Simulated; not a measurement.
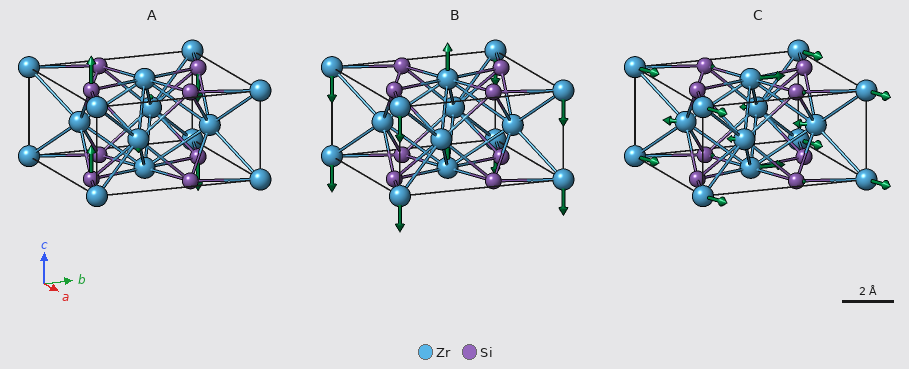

Modes of solid Zr3Si2, space group P4/mbm (No. 127), at the zone centre (one member of each degenerate set). The green arrows are the displacements of the atoms (eigenvector over the root of the mass), of arbitrary overall length and sign. The picture is a ball-and-stick view of the cell of the calculation, seen slightly off an axis.

These are results of DFT PBEsol, scalar-relativistic, plane waves, PAW, not measurements.

The frequencies depend somewhat on the k-mesh and the smearing.

**Which are infrared-active and which Raman-active?**

A is E_g, Raman-active by symmetry (301 cm⁻¹). B is A₁u, silent by symmetry (neither infrared- nor Raman-active) (128 cm⁻¹). C is E_u, infrared-active by symmetry (202 cm⁻¹). The crystal has a centre of inversion, so no mode is both. In a metal the free carriers screen the infrared response.

Run time: the PBEsol phonon run behind this needed 4.1 min of wall time on 4 threads of Intel Xeon Platinum 8488C (Sapphire Rapids), with a peak memory of 4.4 GiB. The host was shared, and the program was a development build.
